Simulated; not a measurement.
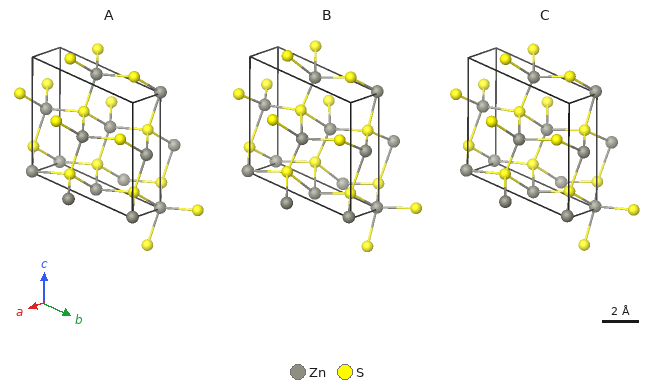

3 geometries from one relaxation of a crystal of ZnS (built on the database structure type), in shuffled order. The picture is a ball-and-stick view of the cell of the calculation, reduced to other axes, seen slightly off an axis. Lengths and directions refer to the drawn axes.

Case: shaken.

The calculation used DFT, PBEsol, plane waves, PAW. Settings: plane-wave cutoff 420 eV; k-point mesh 6 × 6 × 6; occupations fermi dirac; smearing width 0.05 eV; no spin polarisation; cell and atoms relaxed; force threshold 0.01 eV/Å; at most 120 steps.

### Order the frames from highest to lowest energy.

B, C, A. They are steps 0, 1, 4, at +143 meV per atom, +39.6 meV per atom relative to the last. The atom that moves furthest relative to the cell is a Zn atom (0.22 Å roughly along [0 −1 −3]). By element the largest moves are Zn 0.22 Å, S 0.19 Å. The volume changes by +0.2 %, with a 3.764 → 3.789 Å (+0.7 %), b 6.575 → 6.559 Å (−0.3 %), c 6.586 → 6.558 Å (−0.4 %), α 109.8° → 109.4°, β 90.4° → 90.0°, γ 91.0° → 90.0°. Some distances before and after: S–Zn 2.670 → 2.319 Å, S–Zn 2.083 → 2.319 Å, S–Zn 2.535 → 2.319 Å, S–Zn 2.506 → 2.320 Å. Among the angles between lasting bonds that change: Zn–S–Zn 96.6° → 109.5°, S–Zn–S 96.6° → 109.5°, Zn–S–Zn 119.3° → 109.5°. The space group (tolerance 0.01 Å) goes from P1 (No. 1) to F-43m (No. 216). After 3 accepted moves (4 points after the start) the energy has fallen by 143 meV per atom. The largest force component goes from 2.5 to 0.001 eV/Å. Pressure: 3.59 GPa at the start and 0.00 GPa at the end. At 1 point the geometry stayed and the basis and grid were re-selected for the new cell (energy shift of less than 0.05 meV per atom at most each time).

Run time: the PBEsol relaxation behind this (8 atoms in its input) took 2 min of wall time on 2 threads of Intel Xeon Platinum 8488C (Sapphire Rapids), with a peak memory of 0.86 GiB. Command: `dft run input.yaml --threads 2 --pin off --max-ram 2211MiB --backend cpu --events-out ev --progress --plain --runs-dir out`. The host was shared, so the time is rough. The program was a development build.
